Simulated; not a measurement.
System: NaCrO2, space group R-3m (No. 166), 4 atoms in the primitive cell.

```cif
data_structure
_symmetry_space_group_name_H-M 'P 1'
_symmetry_Int_Tables_number 1
_cell_length_a 5.5306
_cell_length_b 5.5306
_cell_length_c 5.5306
_cell_angle_alpha 31.375
_cell_angle_beta 31.375
_cell_angle_gamma 31.375
_cell_volume 40.70
loop_
_atom_site_label
_atom_site_type_symbol
_atom_site_fract_x
_atom_site_fract_y
_atom_site_fract_z
_atom_site_occupancy
Cr1 Cr 0.00000 0.00000 0.00000 1
Na1 Na 0.50000 0.50000 0.50000 1
O1 O 0.73280 0.73280 0.73280 1
O2 O 0.26720 0.26720 0.26720 1
```

Computed with an electronic-structure code: BLYP, built-in PAW, collinear spin, ferromagnetic start, no spin-orbit coupling, 10×10×10 k mesh, 420 eV cutoff.

What does the calculation give for the electronic structure? The path is Γ–L–B1|B–Z–Γ–X|Q–F–P1–Z|L–P.

A semiconductor. The gap along this path is 1.25 eV and indirect, from the valence-band top between P1 and Z to the conduction-band bottom at F; the smallest direct gap within one spin is 1.92 eV, between P1 and Z. The top filled level has spin up and the bottom empty one spin down. The two spin channels differ: the cell has a net moment of 3.0 μB, with spin up in the majority.

The run ends ferromagnetic, with 3.00 μB a cell. A cell with one magnetic atom can't hold antiferromagnetic order, which such compounds often take. The PAW data sets were made with another functional. LDA, GGA and most meta-GGA functionals understate gaps. The cell is at 9 GPa in this functional. The cell is a database's computed one. In reduced coordinates of the cell that was run, L is (0.5, 0, 0), B1 is (0.5, 0.185, −0.185), B is (0.815, 0.5, 0.185), Z is (0.5, 0.5, 0.5), X is (0.342, 0, −0.342), Q is (0.658, 0.342, 0), F is (0.5, 0.5, 0), P1 is (0.658, 0.658, 0.185) and P is (0.815, 0.342, 0.342).

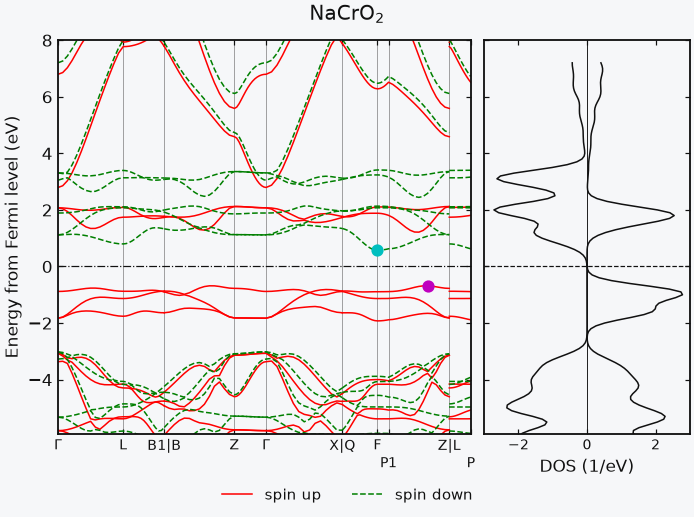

Band structure and density of states. Energies are counted from the Fermi level. Spin-down states are drawn negative. The DOS curve is built from the levels of the k mesh with Gaussians 0.55 eV wide, which also blur the band edges; ripples of that width can come from the mesh.

Time and hardware: a run of the BLYP band structure behind this (4 atoms in its input) needed 13 s of wall time on 2 threads of Arm Neoverse V2, with a peak memory of 0.48 GiB. The command was `dft run input.yaml --threads 2 --pin off --max-ram 5632MiB --backend cpu --events-out ev --progress --plain --runs-dir out`. The host was shared, and the program was a development build.
